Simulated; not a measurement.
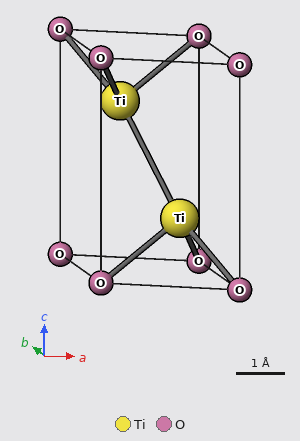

Phonons of a crystal of Ti₂O, at the zone centre. Style: ball-and-stick. Shown: the cell of the calculation, slightly off an axis.

The calculation used DFT PBE, scalar-relativistic, plane waves, PAW. Settings: plane-wave cutoff 420 eV; k-point mesh 18 × 18 × 10; occupations fermi dirac; smearing width 0.15 eV; no spin polarisation.

The frequencies depend somewhat on the k-mesh and the smearing.

List the optical modes.

Answer. The calculation's cell holds 3 atoms, so there are 6 optical modes, in 4 levels. The optical modes span E_g + A₁g + E_u + A₂u. No level is unstable.

```tsv
level	symmetry	frequency (cm⁻¹)	activity
1	E_g	151	Raman-active
2	A₁g	292	Raman-active
3	E_u	403	infrared-active
4	A₂u	473	infrared-active
```

In this calculation the crystal has no gap, so free carriers would screen its infrared response.

The modes drawn as arrows (one member of each degenerate set):

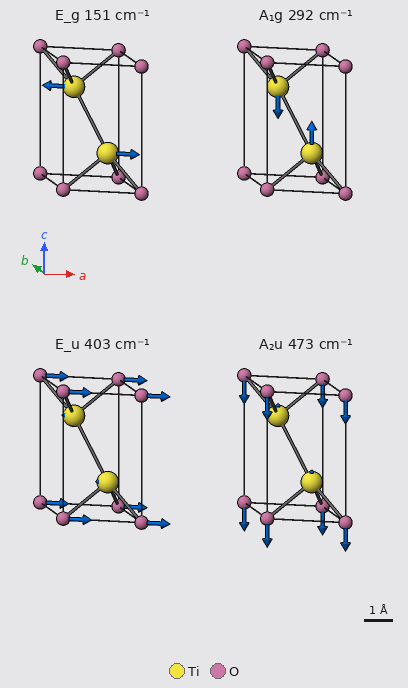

Run time: a run of the PBE phonon calculation behind this took 11 min on one thread of AMD EPYC 7R43 (Zen 3), with a peak memory of 2 GiB. The command was `dft run input.yaml --threads 1 --pin off --max-ram 3072MiB --backend cpu --events-out ev --progress --plain --runs-dir out`. The host was shared with other jobs. The program was a development build.
